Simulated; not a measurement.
# Ta2Si: band-structure calculation (part 1 of 2)

- system: Ta2Si (slab, 18 atoms in the cell)
- method: DFT PBEsol, scalar-relativistic, plane waves, PAW, no spin polarisation

The structure derives from a Materials Project entry. It belongs to a series of runs on one base structure; here: bands of the relaxed slab. Figures and captions count atoms from 1; the log counts them from 0 in places.

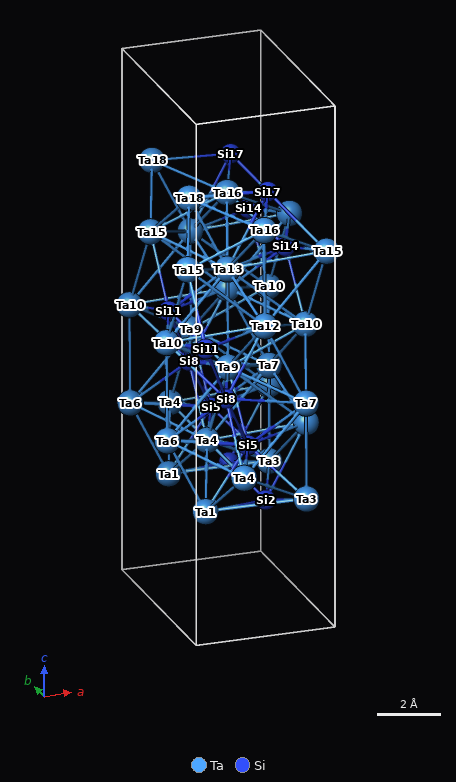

The input geometry (ball-and-stick view of the 1 × 2 repeat of the cell, with the vacuum cut short, seen slightly off an axis; atoms are numbered from 1 in the order of the input). An atom can appear more than once, as a periodic image.

## Results in brief

```csv
quantity,value
outcome,converged
electrons treated,180
free energy,−121409.1752 eV
"work function, top face",4.08 eV
"work function, bottom face",4.08 eV
Fermi energy,5.950 eV
gap on the k-point mesh,none (metallic)
work function (upper face),4.08 eV
largest force (length of the vector),0.013 eV/Å
hardware,"4 threads of Arm Neoverse V2, 24 GiB of memory available, shared host"
wall time,5.4 min (CPU time 21 min)
peak memory,3.9 GiB
```

Warnings of the run: the exchange-correlation potential is rough where the density is thin. Spin–orbit coupling is left out, which matters for Ta.

## The input
```yaml
crystal:
  lattice:
    - [5.0179442177, 0.0, 0.0]
    - [1.2654370599, 4.8557628875, 0.0]
    - [0.0, 0.0, 25.4139896886]
  atoms:
    - { symbol: Ta, position: [0.2140837745, 0.5453527567, 0.3041643238] }
    - { symbol: Si, position: [0.6874563034, 0.6948217488, 0.3007903486] }
    - { symbol: Ta, position: [0.8365857377, 0.1549381692, 0.3249190683] }
    - { symbol: Ta, position: [0.352784725, 0.0252195363, 0.3697013804] }
    - { symbol: Si, position: [0.5041451723, 0.4902300787, 0.3860703028] }
    - { symbol: Ta, position: [0.9621360507, 0.6337986939, 0.3974880275] }
    - { symbol: Ta, position: [0.8311396007, 0.1474457264, 0.4492332] }
    - { symbol: Si, position: [0.2931447497, 0.2920728214, 0.4605627372] }
    - { symbol: Ta, position: [0.4330956068, 0.7578872729, 0.4752964979] }
    - { symbol: Ta, position: [0.9557501595, 0.6309584771, 0.5247034971] }
    - { symbol: Si, position: [0.0957009995, 0.0967729325, 0.5394372597] }
    - { symbol: Ta, position: [0.5577061449, 0.2414000278, 0.5507668015] }
    - { symbol: Ta, position: [0.4267096917, 0.7550470516, 0.6025119754] }
    - { symbol: Si, position: [0.8847005463, 0.8986156465, 0.6139297015] }
    - { symbol: Ta, position: [0.0360610016, 0.3636262054, 0.6302986193] }
    - { symbol: Ta, position: [0.5522599982, 0.2339076068, 0.6750809271] }
    - { symbol: Si, position: [0.7013894634, 0.6940240232, 0.6992096535] }
    - { symbol: Ta, position: [0.1747619818, 0.8434929325, 0.6958356783] }
basis:
  ecutwfc: 420
kpoints:
  mp_grid: { grid: [7, 7, 1] }
  band_path:
    path: [[0.5, 0, 0], [0, 0, 0], [0, 0.5, 0], [0.5, 0.5, 0], [0, 0, 0]]
    npoints: 12
hamiltonian:
  xc: pbesol
scf:
  occupations: { method: gaussian, width: 0.1 }
  n_extra_bands: 42
output:
  forces: true
  eigenvalues: true
  populations: true
  fatbands: true
  write_density: true
  write_potential: true
  elf: true
  volumetric_format: npy
efield:
  axis: 3
  dipole_correction: true
  ramp_width: 0.04
```

Command:
```bash
dft run input.yaml --threads 4 --pin off --max-ram 9216MiB --backend cpu --events-out ev --progress --plain --runs-dir out
```

## Log
```
scf.n_extra_bands = 42 over 90 filled bands (N_el = 180.0): the run solves 132 bands
Engine: dft, aarch64-unknown-linux-gnu
Pseudopotentials: kind: paw
Pseudopotential: Ta, paw, valence charge 13, recommended cutoff 420 eV (normal), Ta.paw
Pseudopotential: Si, paw, valence charge 4, recommended cutoff 420 eV (normal), Si.paw
Functional definition: PBEsol
  exchange = pbesol_x
  correlation = pbesol_c
Crystal: 18 atoms, lattice volume = 619.236 Å³
Basis set: ecut = 420 eV, 12155 PW (Γ), exchange–correlation on 72×72×360 points (8 copies of the dense FFT grid, shifted against one another)
Bands: 132, of which v1, the nominal top of the filled ones, is band 90 counted from 1 (89 counted from 0)
Symmetry: 1 space group operations
k-points: 25 of 49 (time reversal used)
Non-local potential: Ta, projectors of the file, l = 0: 3, l = 1: 2, l = 2: 2, l = 3: 1
Non-local potential: Si, projectors of the file, l = 0: 2, l = 1: 2, l = 2: 2
PAW form: soft (Blöchl's): semilocal exchange-correlation on the pseudo side does not see the compensation charge
PAW frozen core: Ta, regenerated for the run's functional, and the local potential with it (the file was generated under x = pbe(κ = 0.804, μ = 0.2195149727645171), c = pbe(β = 0.06672455060314922))
PAW frozen core: Si, regenerated for the run's functional, and the local potential with it (the file was generated under x = pbe(κ = 0.804, μ = 0.2195149727645171), c = pbe(β = 0.06672455060314922))
PAW one-centre angular grid: Ta, 590 points (default); XC on 64 Gauss nodes
PAW one-centre angular grid: Si, 110 points (default); XC on 64 Gauss nodes
Initial density: superposition of atomic densities (neutral atoms: chi_scale 0, normalization atom), corrected by the library's trained network
Initial wavefunctions: pseudopotential atomic-orbital guess
Functional: x = pbesol(κ = 0.804, μ = 0.12345679012345678), c = pbesol(β = 0.046)
SCF iter   1: F=—  HF=-121409.229934 eV  |F-HF|=—  |Δ(HF+E_count)|=         —  Δρ=4.79e-3  dr2=7.22e-1  ethr=1.77e-3  p=0.000 e·Å  D=3.62e-9 V/Å  ΔV_dip=-0.00 eV  dr2_dipole=8.54e-7  V_vac-E_F(+/−)=4.40/4.40 eV  ⟨swp⟩=7.3  Hψ=15324  notcnv=0  defer=322
efield: sawtooth ramp at fractional position 0.9800 (placed from the atoms, in the widest stretch of the axis that holds none; the zero of the levels goes with the place), width 0.0400; the density the first Hamiltonian is built on has a dipole p = 0.000 e·Å; the dipole correction subtracts the counter field D = 3.62e-9 V/Å, which shifts the + side's vacuum level by -0.00 eV against the − side's; the planar-averaged density in the ramp window peaks in size at 6.5e-6 e/Å³
preconditioner: auto → LDOS  [metal: Δε(μ)=0.006 eV  Ē_g=6.614 eV  σ=0.100 eV  W_gap=0.04  n_scr=116 (ndim 8)  ℏωp=13.7 eV  f_vac=0.465  D(μ)=13.20/eV (n_scr^D=76)  β→1.0]
SCF iter   2: F=—  HF=-121409.180195 eV  |F-HF|=—  |Δ(HF+E_count)|=   4.97e-2  Δρ=1.86e-3  dr2=4.34e-2  ethr=4.01e-4  p=0.000 e·Å  D=2.09e-6 V/Å  ΔV_dip=-0.00 eV  dr2_dipole=1.86e-6  V_vac-E_F(+/−)=4.16/4.16 eV  ⟨swp⟩=2.2  Hψ=4378  notcnv=0  defer=554
SCF iter   3: F=—  HF=-121409.175836 eV  |F-HF|=—  |Δ(HF+E_count)|=   4.36e-3  Δρ=5.50e-4  dr2=7.57e-3  ethr=2.41e-5  p=0.000 e·Å  D=2.40e-6 V/Å  ΔV_dip=-0.00 eV  dr2_dipole=9.37e-8  V_vac-E_F(+/−)=4.15/4.15 eV  ⟨swp⟩=3.2  Hψ=5922  notcnv=0  defer=554
SCF iter   4: F=—  HF=-121409.175100 eV  |F-HF|=—  |Δ(HF+E_count)|=   7.35e-4  Δρ=1.88e-4  dr2=6.37e-4  ethr=4.21e-6  p=0.000 e·Å  D=4.00e-7 V/Å  ΔV_dip=-0.00 eV  dr2_dipole=6.78e-11  V_vac-E_F(+/−)=4.11/4.11 eV  ⟨swp⟩=2.0  Hψ=3415  notcnv=0  defer=554
SCF iter   5: F=—  HF=-121409.175084 eV  |F-HF|=—  |Δ(HF+E_count)|=   1.69e-5  Δρ=5.48e-5  dr2=5.38e-5  ethr=3.54e-7  p=-0.000 e·Å  D=-2.81e-7 V/Å  ΔV_dip=0.00 eV  dr2_dipole=4.18e-10  V_vac-E_F(+/−)=4.09/4.09 eV  ⟨swp⟩=3.0  Hψ=5495  notcnv=0  defer=554
SCF iter   6: F=—  HF=-121409.175222 eV  |F-HF|=—  |Δ(HF+E_count)|=   1.38e-4  Δρ=1.84e-5  dr2=5.91e-6  ethr=2.99e-8  p=0.000 e·Å  D=4.87e-8 V/Å  ΔV_dip=-0.00 eV  dr2_dipole=1.94e-11  V_vac-E_F(+/−)=4.09/4.09 eV  ⟨swp⟩=2.0  Hψ=4282  notcnv=0  defer=397
SCF iter   7: F=—  HF=-121409.175223 eV  |F-HF|=—  |Δ(HF+E_count)|=   1.32e-6  Δρ=7.02e-6  dr2=7.50e-7  ethr=3.28e-9  p=-0.000 e·Å  D=-6.22e-8 V/Å  ΔV_dip=0.00 eV  dr2_dipole=1.95e-11  V_vac-E_F(+/−)=4.08/4.08 eV  ⟨swp⟩=2.0  Hψ=4480  notcnv=0  defer=397
SCF iter   8: F=—  HF=-121409.175223 eV  |F-HF|=—  |Δ(HF+E_count)|=   3.10e-7  Δρ=2.84e-6  dr2=1.20e-7  ethr=5.56e-11  p=-0.000 e·Å  D=-9.58e-10 V/Å  ΔV_dip=0.00 eV  dr2_dipole=8.29e-13  V_vac-E_F(+/−)=4.08/4.08 eV  ⟨swp⟩=25.2  Hψ=33161  notcnv=0
SCF iter   9: F=-121409.175223 eV  HF=-121409.175223 eV  |F-HF|=1.32e-8  |Δ(HF+E_count)|=   6.67e-8  Δρ=8.87e-7  dr2=7.76e-9  ethr=5.56e-11  p=0.000 e·Å  D=8.45e-9 V/Å  ΔV_dip=-0.00 eV  dr2_dipole=1.91e-13  V_vac-E_F(+/−)=4.08/4.08 eV  ⟨swp⟩=14.7  Hψ=22479  notcnv=0
SCF 1 converged in 9 iterations: F = -121409.175223 eV  dr2 = 7.76e-9
  greatest PAW one-centre occupation: 1.000 electrons in one spin orbital (limit 2), on the Ta atom at site 12 (counted from 0), in its partial waves of l = 0
NSCF: frozen V_eff on 49 k-points
efield: sawtooth ramp at fractional position 0.9800 (kept from the solve that this one continues, or follows in the run), width 0.0400; the density the first Hamiltonian is built on has a dipole p = 0.000 e·Å; the dipole correction subtracts the counter field D = 8.45e-9 V/Å, which shifts the + side's vacuum level by -0.00 eV against the − side's; the planar-averaged density in the ramp window peaks in size at 7.7e-7 e/Å³
WARN: The output density's exchange-correlation potential varies sharply where the density is thin. Do not read a vacuum level from v_tot or v_xc, or from such a field of the output density. On a cell that repeats whose density bears no net charge and no dipole along the vacuum's axis use v_es (v_loc + v_h of the components); under efield.dipole_correction with no amplitude use v_es + v_field, which holds any external_charges[].barrier, or the levels of the report's work_function block, which leave it out; under a non-zero efield.amplitude the vacuum is tilted and has no level; on a cell that repeats and bears such a dipole with no correction it is tilted too, and efield.dipole_correction with no amplitude gives each side of its ramp a level where efield: is served; in a cell that repeats whose density bears a net charge (total_charge, or a fill off its count) it is curved and has none; of a slab under crystal.periodic whose density bears no net charge use v_es, which has a level on each side, short of where the two are joined; of another it falls or rises all the way out and has none; of a slab beside external_charges read slab_vacuum_level instead, which it has where they leave it neutral. The grid or the basis barely resolves most such structure, and the values can differ between equally converged runs; as a rule a tighter scf.convergence.dr2_threshold does not remove it. Where the density itself ripples (under the LDA too) a higher basis.ecutwfc lessens it. The files hold the spikes' plane waves up to the density's cutoff. Files: v_tot_of_output_density and the like, and their columns of v_z.tsv (output.write_potential); v_xc_of_output_density and the like, and their columns of v_comp_z.tsv (output.write_potential_components). Measured: with its Gaussian average of σ = 0.25 Å subtracted twice, the exchange-correlation potential is over 0.1 eV at 566 of the grid points where the equally averaged density (valence and model cores) is under 1e-3 e/Å³, and 0.407 eV at the most among them, at an averaged density of 2.7e-8 e/Å³. The input density's (outcome.potential() and, of a run that writes arrays, v_tot and v_xc) is over 0.1 eV, so measured, at 1 points of its own thin density, 0.100 eV at the most. See output.write_potential in the manual, Limitations
SCF converged after 9 iterations
Free energy (F): -121409.175223 eV
Harris-Foulkes:  -121409.175223 eV  (|F-HF|=1.32e-8)
Internal energy: -121409.108707 eV  (E = F + TS)
E sigma→0 (E₀):  -121409.141965 eV
Entropy (-TS):   -0.066516 eV (-3.695 meV/atom)
Fermi energy:    5.950379 eV
Dipole field:    D = -0.000000 V/Å  (p = -0.000001 e·Å, saw-weighted, corrected)
Work function:   Φ+ = 4.0821 eV   Φ− = 4.0821 eV
Levels:          The Fermi level and band energies are counted from a zero that moves with the ramp; work functions are not
--- Per-component energies (eV) ---
  E_band       = -3304.462342
  E_kinetic    = 4648.163383
  E_local      = -160117.345155  (includes V_loc(G=0)·N_el)
  E_nonlocal   = 361.611685
  E_hartree    = 77967.577536
  E_xc         = -2938.035513
  E_vxc        = -2734.319751  (∫ρ·V_xc dr)
  E_paw        = -102264.351598  (= ΣΔE_a)
  E_vpaw       = -1397.716333  (= ΣTr[D̂ρ^β])
  E_aug_tail   = 0.001697  (compensation charges beyond the density's cutoff)
  E_efield     = 0.000000  (sawtooth field / dipole correction)
  E_vefield    = -0.000000  (∫n·V_field dr)
  E_ewald      = 60930.516136
  E_core_change = 2.753122  (= ΣΔE_core)
  E_smearing   = -0.066516  (= −TS)
  E_closure    = 0.000000  (closes the sum)
  Σ components = -121409.175223   (vs F -121409.175223, Δ=0.00e0)
--- Forces (eV/Å), atoms counted from 1 ---
  atom   1  Ta    -0.00161600     0.00173270     0.00247994
  atom   2  Si     0.00507932     0.00326094    -0.00079569
  atom   3  Ta     0.00234860    -0.00022891     0.00027337
  atom   4  Ta    -0.00098479    -0.00062704     0.00152908
  atom   5  Si    -0.01220657    -0.00544371     0.00000160
  atom   6  Ta     0.00386016     0.00022959    -0.00238970
  atom   7  Ta     0.00623784     0.00097290     0.00111935
  atom   8  Si     0.00066126     0.00248029    -0.00135453
  atom   9  Ta    -0.00383077     0.00140080    -0.00030335
  atom  10  Ta     0.00382968    -0.00140077     0.00030551
  atom  11  Si    -0.00066110    -0.00248105     0.00135608
  atom  12  Ta    -0.00623766    -0.00097324    -0.00112002
  atom  13  Ta    -0.00386077    -0.00022938     0.00238811
  atom  14  Si     0.01220853     0.00544490    -0.00000313
  atom  15  Ta     0.00098490     0.00062632    -0.00152917
  atom  16  Ta    -0.00234859     0.00022894    -0.00027257
  atom  17  Si    -0.00508069    -0.00326141     0.00079583
  atom  18  Ta     0.00161668    -0.00173184    -0.00248044
  max |Σ_I F_I| component: 2.78e-7 eV/Å
--- Band table (eV; the first three rows and the last of 25) ---
```
